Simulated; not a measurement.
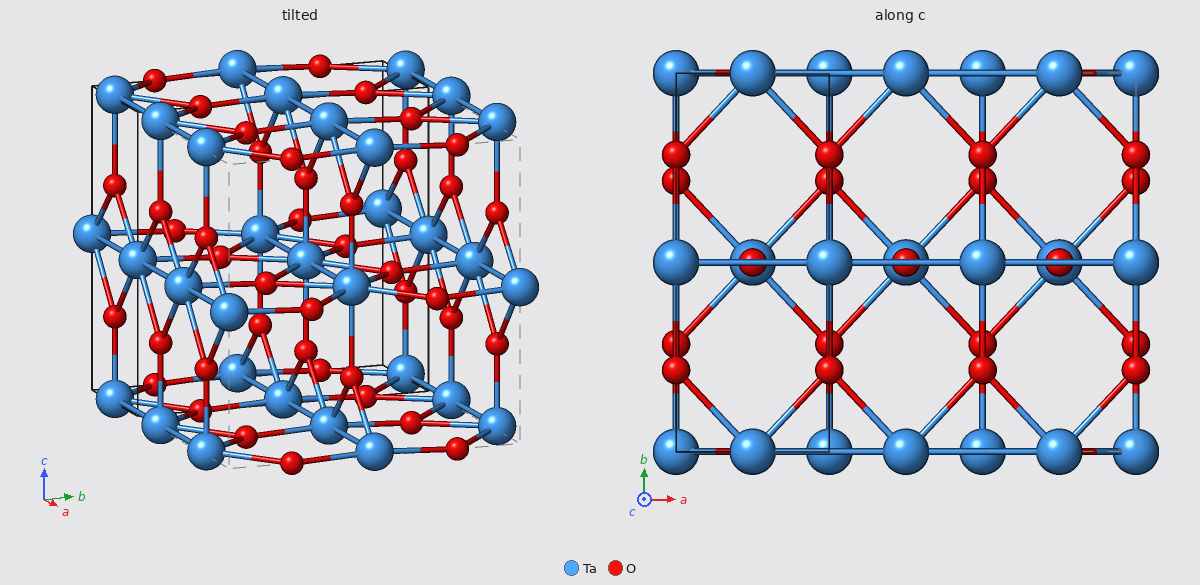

This ball-and-stick model is shown slightly off an axis and along the c axis. Solid lines give the conventional unit cell, repeated here 3×1×1 times. Cell: a = 2.846 Å, b = 7.026 Å, c = 7.026 Å, α = 90.00°, β = 90.00°, γ = 90.00°.

Notes on the structure:

Composition: TaO₂. The symmetry is that of Amm2 (No. 38), on a base-centred orthorhombic lattice. One cell contains 4 Ta, 8 O, 12 atoms in all. Around each Ta lie six O and two Ta (about 1.9 to 2.2 Å to O, 2.8 Å to Ta). The coordination shell of O holds three Ta at about 1.9 to 2.2 Å. The bonds build a three-dimensional framework.

The model was built from a structure listed in the Materials Project. The cell was then strained or its atoms displaced on purpose. A calculation with the program used it as input.

At this level of theory the cell isn't at rest (force components up to 1.5 eV/Å), so its distances can differ from those at equilibrium, the more so the softer the solid.

The r2SCAN single point behind this (6 atoms in its input) needed 2.4 min on one thread of Arm Neoverse V2, with a peak memory of 0.86 GiB. The host was shared, so the time is rough. The program was a development build.
